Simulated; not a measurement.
The structure in question:

```yaml
crystal:
  lattice:
    - [3.30000, 0.00000, 0.00000]
    - [0.00000, 3.75000, 0.00000]
    - [0.00000, 0.00000, 7.95000]
  atoms:
    - { symbol: Fe, position: [0.50000, 0.00000, 0.09700] }
    - { symbol: Fe, position: [0.00000, 0.50000, 0.90300] }
    - { symbol: O, position: [0.00000, 0.00000, 0.91700] }
    - { symbol: O, position: [0.50000, 0.50000, 0.08300] }
    - { symbol: Cl, position: [0.00000, 0.00000, 0.30500] }
    - { symbol: Cl, position: [0.50000, 0.50000, 0.69500] }
```

Question: Give a crystallographic description of this input.

Answer: Its composition is FeClO. It belongs to space group Pmmn (No. 59) and has a primitive orthorhombic lattice. Atoms per cell: 6 (2 Fe, 2 Cl, 2 O). The Fe atoms are each bonded to four O and two Cl in a distorted octahedral arrangement (1.88 to 2.18 Å to O, 2.34 Å to Cl). Around each O lie four Fe at 1.88 to 2.18 Å. The neighbours of Cl are two Fe in a bent arrangement at 2.34 Å. The bonds build FeClO layers parallel to (001).

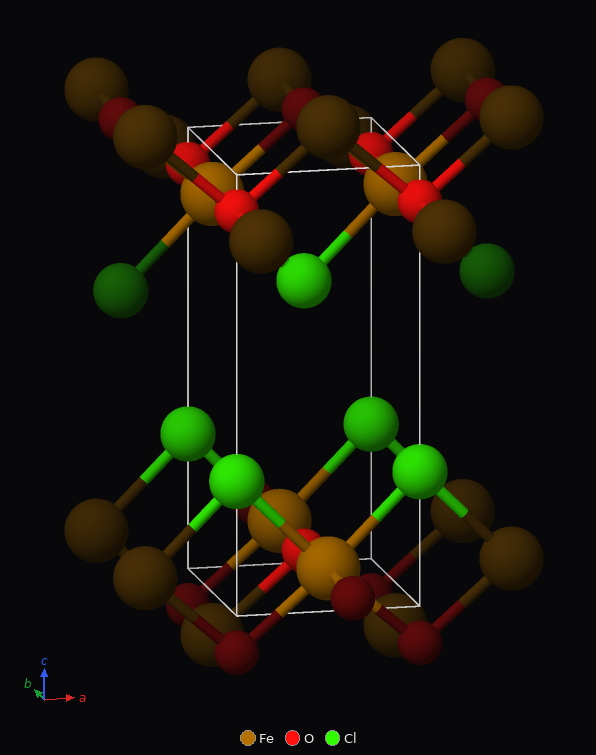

Structure drawing (ball-and-stick), viewed slightly off an axis. The wireframe shows the conventional unit cell. Outside the box, the atoms bonded to those within are drawn, in fainter colours. Colours: iron orange, chlorine green, oxygen red.

The initial geometry was a structure as deposited in the Crystallography Open Database. Earlier steps of the study may have refined or changed the cell and positions. A calculation with the program used it as input.

At this level of theory the cell isn't at rest (force components up to 0.7 eV/Å), so its distances can differ from those at equilibrium, the more so the softer the solid.

Timing: the run behind this (6 atoms in its input) took 18 s (wall time) on 2 threads (processor not recorded). The program was a development build.
